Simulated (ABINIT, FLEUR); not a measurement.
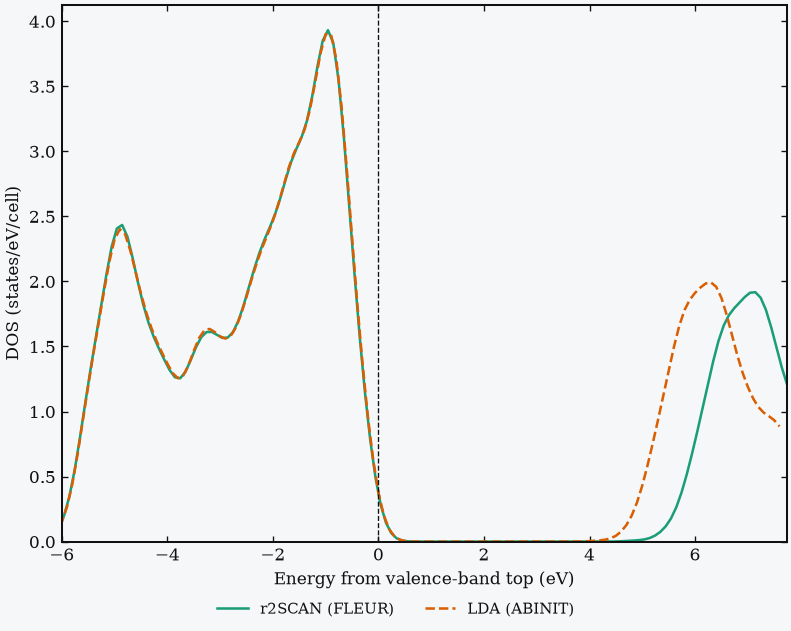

Total densities of states of wurtzite AlN, space group P6_3mc (No. 186), 4 atoms in the cell (a = 3.113 Å, c = 4.981 Å (hexagonal axes)), by two methods on the same cell. The DOS curves are built from the levels of the k mesh with Gaussians 0.55 eV wide, which also blur the band edges; ripples of that width can come from the mesh. Each is counted from its own valence-band top.

How do the methods compare?

r2SCAN (FLEUR) gives a gap of 4.89 eV and LDA (ABINIT) gives a gap of 4.23 eV.

Settings. r2SCAN (FLEUR): all-electron, no spin polarisation, no spin-orbit coupling, 10×10×6 k mesh, Fermi-Dirac smearing of 0.05 eV (FLEUR). LDA (ABINIT): JTH PAW LDA v2.0, no spin polarisation, no spin-orbit coupling, 10×10×6 k mesh, 680 eV cutoff, Fermi-Dirac smearing of 0.05 eV (ABINIT).

Gaps are the smallest over all k points computed. The two runs differ in program as well. LDA, GGA and most meta-GGA functionals understate gaps. r2SCAN (FLEUR): the meta-GGA is that of a development version, with a GGA for the radial functions and cores and without core tails.

Wall times with 4 atoms in the input: ABINIT, 47 s on one thread of Arm Neoverse V2. The hosts were shared with other jobs, which can slow a run.
